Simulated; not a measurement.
## What a change does: single-point calculation on WO2

System: WO2 (6 atoms in the cell).
Method of the first run: DFT, PBE, plane waves, PAW, no spin polarisation.

The structure derives from an entry of the Crystallography Open Database. Text and figures count atoms from 1; the logs count them from 0 in places.

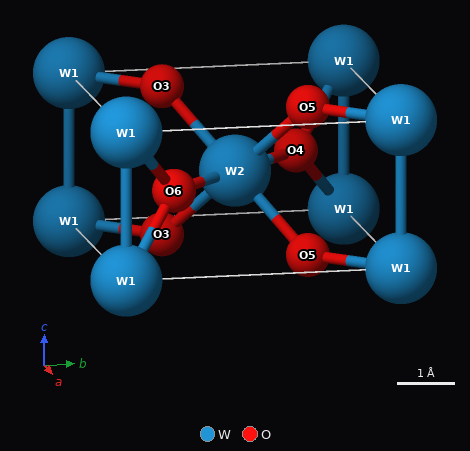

**Figure 1.** The structure (ball-and-stick view of the cell of the calculation, seen slightly off an axis; atoms are numbered from 1 in the order of the input).

### The input, the first run
```yaml
crystal:
  lattice:
    - [4.9966657511, 0.0, 0.0]
    - [0.0, 4.9966657511, 0.0]
    - [0.0, 0.0, 2.7000042461]
  atoms:
    - { symbol: W, position: [0.0, 0.0, 0.0] }
    - { symbol: W, position: [0.5, 0.5, 0.5] }
    - { symbol: O, position: [0.2804463552, 0.2804463552, 0.0] }
    - { symbol: O, position: [0.2195536448, 0.7804463552, 0.5] }
    - { symbol: O, position: [0.7195536448, 0.7195536448, 0.0] }
    - { symbol: O, position: [0.7804463552, 0.2195536448, 0.5] }
basis:
  ecutwfc: 420
kpoints:
  mp_grid: { grid: [8, 8, 14] }
hamiltonian:
  xc: pbe
scf:
  occupations: { method: gaussian, width: 0.1 }
  initial_density: { chi_scale: 0.0 }
output:
  forces: true
  eigenvalues: true
  stress: true
```

Command:
```bash
dft run input.yaml --threads 1 --pin off --max-ram 2560MiB --backend cpu --events-out ev --progress --plain --runs-dir out
```

Hardware: 1 thread of Arm Neoverse V1, 24 GiB of memory available, shared host.

### Output, shortened to warnings, some set-up lines, iterations and results (the first run)
```
Basis set: ecut = 420 eV, 1333 PW (Γ), exchange–correlation on 72×72×40 points (8 copies of the dense FFT grid, shifted against one another)
Symmetry: 16 space group operations
k-points: 120 of 896
Initial density: superposition of atomic densities (chi_scale 0, normalization cell)
[...]
SCF iter   1: F=—  HF=-23046.196182 eV  |F-HF|=—  |Δ(HF+E_count)|=         —  Δρ=1.81e-1  dr2=2.20e1  ethr=3.10e-3  ⟨swp⟩=5.4  Hψ=16076  notcnv=0
SCF iter   2: F=—  HF=-23041.196932 eV  |F-HF|=—  |Δ(HF+E_count)|=    5.00e0  Δρ=6.20e-2  dr2=2.80e0  ethr=3.10e-3  ⟨swp⟩=3.0  Hψ=7966  notcnv=0  defer=181
SCF iter   3: F=—  HF=-23040.612777 eV  |F-HF|=—  |Δ(HF+E_count)|=   5.84e-1  Δρ=2.14e-2  dr2=1.50e-1  ethr=3.10e-3  ⟨swp⟩=2.5  Hψ=6729  notcnv=0  defer=185
SCF iter   4: F=—  HF=-23040.619828 eV  |F-HF|=—  |Δ(HF+E_count)|=   7.05e-3  Δρ=3.35e-3  dr2=8.73e-3  ethr=2.89e-4  ⟨swp⟩=2.6  Hψ=6391  notcnv=0  defer=186
SCF iter   5: F=—  HF=-23040.625087 eV  |F-HF|=—  |Δ(HF+E_count)|=   5.26e-3  Δρ=1.19e-3  dr2=1.80e-3  ethr=1.68e-5  ⟨swp⟩=2.0  Hψ=5649  notcnv=0  defer=186
SCF iter   6: F=—  HF=-23040.625652 eV  |F-HF|=—  |Δ(HF+E_count)|=   5.65e-4  Δρ=3.40e-4  dr2=1.64e-4  ethr=3.46e-6  ⟨swp⟩=2.0  Hψ=5214  notcnv=0  defer=186
SCF iter   7: F=—  HF=-23040.625696 eV  |F-HF|=—  |Δ(HF+E_count)|=   4.47e-5  Δρ=6.91e-5  dr2=3.28e-6  ethr=3.16e-7  ⟨swp⟩=2.0  Hψ=5785  notcnv=0  defer=186
SCF iter   8: F=—  HF=-23040.625584 eV  |F-HF|=—  |Δ(HF+E_count)|=   1.12e-4  Δρ=1.41e-5  dr2=1.15e-7  ethr=6.30e-9  ⟨swp⟩=2.0  Hψ=5600  notcnv=0  defer=186
SCF iter   9: F=-23040.625584 eV  HF=-23040.625584 eV  |F-HF|=3.59e-9  |Δ(HF+E_count)|=   5.32e-8  Δρ=2.71e-6  dr2=4.01e-9  ethr=1.92e-10  ⟨swp⟩=11.4  Hψ=17161  notcnv=0
SCF 1 converged in 9 iterations: F = -23040.625584 eV  dr2 = 4.01e-9
SCF converged after 9 iterations
Free energy (F): -23040.625584 eV
Harris-Foulkes:  -23040.625584 eV  (|F-HF|=3.59e-9)
Internal energy: -23040.619141 eV  (E = F + TS)
E sigma→0 (E₀):  -23040.622363 eV
Entropy (-TS):   -0.006443 eV (-1.074 meV/atom)
Fermi energy:    14.128104 eV
--- Per-component energies (eV) ---
  E_band       = -353.391740
  E_kinetic    = 1600.613060
  E_local      = -3154.921774  (includes V_loc(G=0)·N_el)
  E_nonlocal   = 191.800761
  E_hartree    = 1126.138938
  E_xc         = -826.188827
  E_vxc        = -850.513357  (∫ρ·V_xc dr)
  E_paw        = -17757.224533  (= ΣΔE_a)
  E_vpaw       = -392.658662  (= ΣTr[D̂ρ^β])
  E_aug_tail   = 0.009815  (compensation charges beyond the density's cutoff)
  E_ewald      = -4220.846581
  E_smearing   = -0.006443  (= −TS)
  E_closure    = 0.000000  (closes the sum)
  Σ components = -23040.625584   (vs F -23040.625584, Δ=0.00e0)
--- Forces (eV/Å), atoms counted from 1 ---
  atom   1  W      0.00000000    -0.00000000     0.00000000
  atom   2  W      0.00000000     0.00000000     0.00000000
  atom   3  O      0.00260218     0.00260218     0.00000000
  atom   4  O     -0.00260218     0.00260218     0.00000000
  atom   5  O     -0.00260218    -0.00260218     0.00000000
  atom   6  O      0.00260218    -0.00260218     0.00000000
  max |Σ_I F_I| component: 1.73e-18 eV/Å
--- Stress (GPa, compression-positive) ---
        0.010176       0.000000       0.000000
        0.000000       0.010176       0.000000
        0.000000       0.000000      -0.030981
  P = ⅓ Tr σ = -0.0035 GPa (-0.035 kbar)
```

The input of the second run differs as follows (lines with − go, lines with + come):
```diff
+  hubbard: { sites: [{ species: W, l: d, u_eff: 6.0 }], double_counting: fll }
-  initial_density: { chi_scale: 0.0 }
```

Predict how the results change.

The total energies belong to different models, so their difference says nothing on which is more stable or more accurate. The pressure goes from 0.00 to 4.58 GPa. The largest force goes from 0.004 to 0.622 eV/Å. The number of SCF iterations is the same.

### Output, shortened to warnings, some set-up lines, iterations and results (the second run)
```
Basis set: ecut = 420 eV, 1333 PW (Γ), exchange–correlation on 72×72×40 points (8 copies of the dense FFT grid, shifted against one another)
Symmetry: 16 space group operations
k-points: 120 of 896
Initial density: superposition of atomic densities (chi_scale 0.1, normalization cell, long waves of neutral atoms under a Hubbard term (reshape's long-wave potential 0.00 eV rms, cloud 2.28 Å wide))
[...]
SCF iter   1: F=—  HF=-23027.327391 eV  |F-HF|=—  |Δ(HF+E_count)|=         —  Δρ=9.95e-2  dr2=6.12e0  ethr=3.10e-3  ⟨swp⟩=5.6  Hψ=16218  notcnv=0
SCF iter   2: F=—  HF=-23026.612793 eV  |F-HF|=—  |Δ(HF+E_count)|=   7.15e-1  Δρ=4.23e-2  dr2=6.47e-1  ethr=3.10e-3  ⟨swp⟩=2.4  Hψ=7550  notcnv=0  defer=177
SCF iter   3: F=—  HF=-23026.884416 eV  |F-HF|=—  |Δ(HF+E_count)|=   2.72e-1  Δρ=2.29e-2  dr2=2.60e-1  ethr=1.24e-3  ⟨swp⟩=2.0  Hψ=5240  notcnv=0  defer=178
SCF iter   4: F=—  HF=-23027.000472 eV  |F-HF|=—  |Δ(HF+E_count)|=   1.16e-1  Δρ=5.05e-3  dr2=1.64e-2  ethr=4.99e-4  ⟨swp⟩=3.1  Hψ=7538  notcnv=0  defer=178
SCF iter   5: F=—  HF=-23027.006410 eV  |F-HF|=—  |Δ(HF+E_count)|=   5.94e-3  Δρ=1.80e-3  dr2=4.01e-3  ethr=3.16e-5  ⟨swp⟩=2.5  Hψ=5954  notcnv=0  defer=174
SCF iter   6: F=—  HF=-23027.007875 eV  |F-HF|=—  |Δ(HF+E_count)|=   1.47e-3  Δρ=5.42e-4  dr2=2.40e-4  ethr=7.72e-6  ⟨swp⟩=2.0  Hψ=5247  notcnv=0  defer=174
SCF iter   7: F=—  HF=-23027.008146 eV  |F-HF|=—  |Δ(HF+E_count)|=   2.71e-4  Δρ=1.39e-4  dr2=1.38e-5  ethr=4.61e-7  ⟨swp⟩=2.0  Hψ=5742  notcnv=0  defer=174
SCF iter   8: F=—  HF=-23027.008156 eV  |F-HF|=—  |Δ(HF+E_count)|=   1.03e-5  Δρ=2.52e-5  dr2=2.81e-7  ethr=2.65e-8  ⟨swp⟩=2.1  Hψ=5916  notcnv=0  defer=174
SCF iter   9: F=-23027.008157 eV  HF=-23027.008157 eV  |F-HF|=1.09e-8  |Δ(HF+E_count)|=   3.43e-7  Δρ=7.05e-6  dr2=1.85e-8  ethr=1.92e-10  ⟨swp⟩=10.8  Hψ=18284  notcnv=0
SCF 1 converged in 9 iterations: F = -23027.008157 eV  dr2 = 1.85e-8
SCF converged after 9 iterations
Free energy (F): -23027.008157 eV
Harris-Foulkes:  -23027.008157 eV  (|F-HF|=1.09e-8)
Internal energy: -23027.001939 eV  (E = F + TS)
E sigma→0 (E₀):  -23027.005048 eV
Entropy (-TS):   -0.006218 eV (-1.036 meV/atom)
Fermi energy:    14.283372 eV
--- Per-component energies (eV) ---
  E_band       = -351.761705
  E_kinetic    = 1601.861681
  E_local      = -3153.679855  (includes V_loc(G=0)·N_el)
  E_nonlocal   = 191.103324
  E_hartree    = 1125.646532
  E_xc         = -826.599124
  E_vxc        = -850.989496  (∫ρ·V_xc dr)
  E_hubbard    = 12.870474  (on-site DFT+U / exact-exchange correction)
  E_vhub       = 1.388041  (the Hubbard potential's part of the band-sum identity)
  E_paw        = -17757.368283  (= ΣΔE_a)
  E_vpaw       = -392.749301  (= ΣTr[D̂ρ^β])
  E_aug_tail   = 0.009893  (compensation charges beyond the density's cutoff)
  E_ewald      = -4220.846581
  E_smearing   = -0.006218  (= −TS)
  E_closure    = -0.000000  (closes the sum)
  Σ components = -23027.008157   (vs F -23027.008157, Δ=0.00e0)
--- Forces (eV/Å), atoms counted from 1 ---
  atom   1  W     -0.00000000    -0.00000000     0.00000000
  atom   2  W     -0.00000000     0.00000000     0.00000000
  atom   3  O     -0.44001095    -0.44001095     0.00000000
  atom   4  O      0.44001095    -0.44001095     0.00000000
  atom   5  O      0.44001095     0.44001095     0.00000000
  atom   6  O     -0.44001095     0.44001095     0.00000000
  max |Σ_I F_I| component: 1.11e-16 eV/Å
--- Stress (GPa, compression-positive) ---
        4.030524       0.000000       0.000000
        0.000000       4.030524       0.000000
        0.000000       0.000000       5.666325
  P = ⅓ Tr σ = 4.5758 GPa (45.758 kbar)
Occupation matrices written to [file]
```

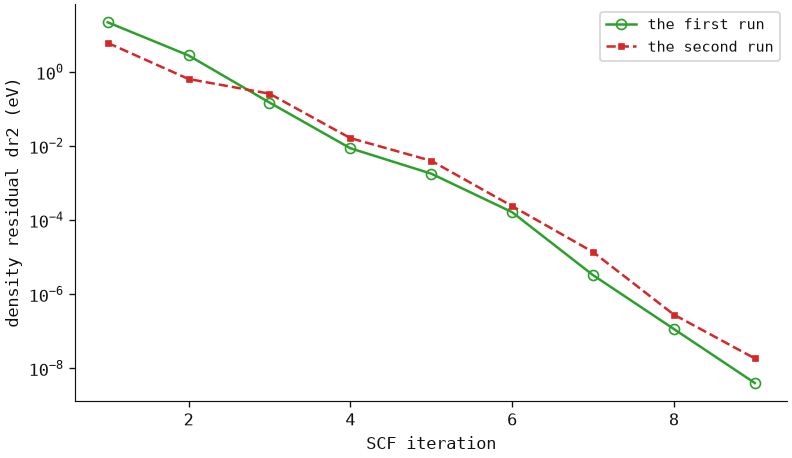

**Figure 2.** Convergence of the two runs: density residual dr2 against the SCF iteration. The first run takes 9 iterations in all, and the second run takes 9.

### The two runs side by side

```csv
quantity,the first run,the second run
outcome,converged,converged
free energy per atom (eV),−3840.1043,−3837.8347
"energy per atom, smearing taken to zero (eV)",−3840.1037,−3837.8342
gap on the mesh (eV),0.00,0.00
pressure (GPa),0.00,4.58
largest force (eV/Å),0.004,0.622
SCF iterations,9,9
irreducible k-points,120,120
plane waves at Γ,1333,1333
wall time (shared host),20 s,25 s
```

For both runs: Spin–orbit coupling is left out, which matters for W.
